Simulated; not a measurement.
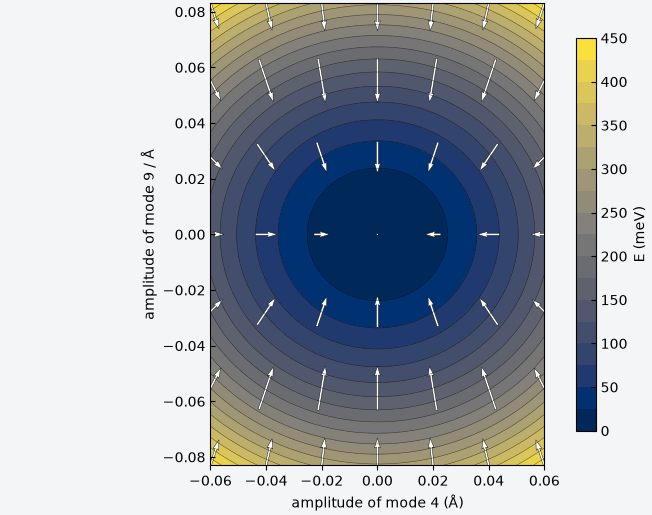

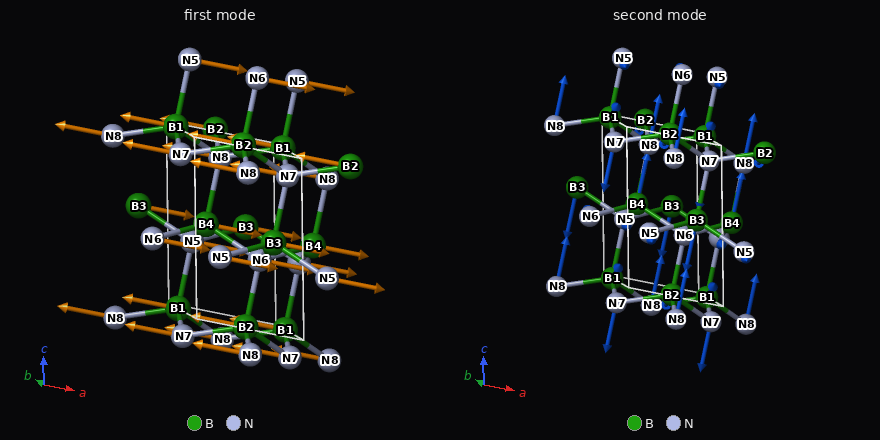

Energy landscape of BN (P6_3mc, No. 186; 8 atoms in the cell). 
- The energy is mapped over two normal modes frozen in (zone-centre modes of the 8-atom cell of this scan, which folds in the wave vector (0, 1/2, 1/2) of the primitive cell).
- The first coordinate is: amplitude of mode 4 (476 cm⁻¹), largest displacement; the second: amplitude of mode 9 (626 cm⁻¹), largest displacement.
- Nothing is relaxed (the cell and all other modes fixed).
- Grid: 7 × 7 points; 16 points were computed and 33 follow by symmetry.
- Points are written as (first, second).
- All energies are given in meV per cell relative to the lowest grid point.
- All numbers below come from DFT LDA, scalar-relativistic, plane waves, PAW. Settings: cutoff 520 eV, k-mesh 10×10×10, gaussian smearing 0.05 eV, no spin polarisation.

In the figure: filled contours, arrows along the force (downhill), their lengths compressed. Between grid points the surface is interpolated. The second picture is the structure at the lowest point

Question: Describe this landscape.

Answer: The lowest grid point is at (0.00 Å, 0.000 Å). It is the only kind of minimum in the scanned range. The highest grid point, (−0.06 Å, −0.083 Å), lies 443 meV above the lowest. The gap on the k-mesh is 5.0 eV at the lowest point and runs from 4.9 to 5.0 eV over the map.

Grid values (meV):

```
second ↓, first →  −0.06  −0.04  −0.02  0.00  0.02  0.04  0.06
            0.083    443    365    319   303   319   365   443
            0.055    275    197    150   135   150   197   275
            0.028    175     96     49    34    49    96   175
            0.000    141     63     16     0    16    63   141
           −0.028    175     96     49    34    49    96   175
           −0.055    275    197    150   135   150   197   275
           −0.083    443    365    319   303   319   365   443
```

The input of one point:

```yaml
crystal:
  lattice:
    - [-2.5227876979, 0.0, 0.0]
    - [0.0, 4.3695964694, 0.0]
    - [1.2613938489, -2.1847982347, -4.1744869158]
  atoms:
    - { symbol: B, position: [0.0001437665, 0.6668104331, 0.0002875329] }
    - { symbol: B, position: [0.5001437665, 0.1668104331, 0.0002875329] }
    - { symbol: B, position: [0.7501437665, 0.0834770998, 0.5002875329] }
    - { symbol: B, position: [0.2501437665, 0.5834770998, 0.5002875329] }
    - { symbol: "N", position: [0.1873562335, 0.8540229002, 0.3747124671] }
    - { symbol: "N", position: [0.6873562335, 0.3540229002, 0.3747124671] }
    - { symbol: "N", position: [0.9373562335, 0.2706895669, 0.8747124671] }
    - { symbol: "N", position: [0.4373562335, 0.7706895669, 0.8747124671] }
basis:
  ecutwfc: 520.0
kpoints:
  mp_grid: { grid: [10, 10, 10] }
hamiltonian:
  xc: lda
  pseudopotentials: { kind: paw, paw: { folder: soft_1 } }
scf:
  occupations: { method: gaussian, width: 0.05 }
output:
  forces: true
  stress: true
  eigenvalues: true
  write_density: true
  write_potential: true
  elf: true
  volumetric_format: npy
```

Each point was launched as `dft run input.yaml --threads 2 --pin off --max-ram 4096MiB --backend cpu --events-out ev --progress --plain --runs-dir out`. The whole map (16 points run) took 16 min on 2 threads of Arm Neoverse N1, with other jobs on the host.
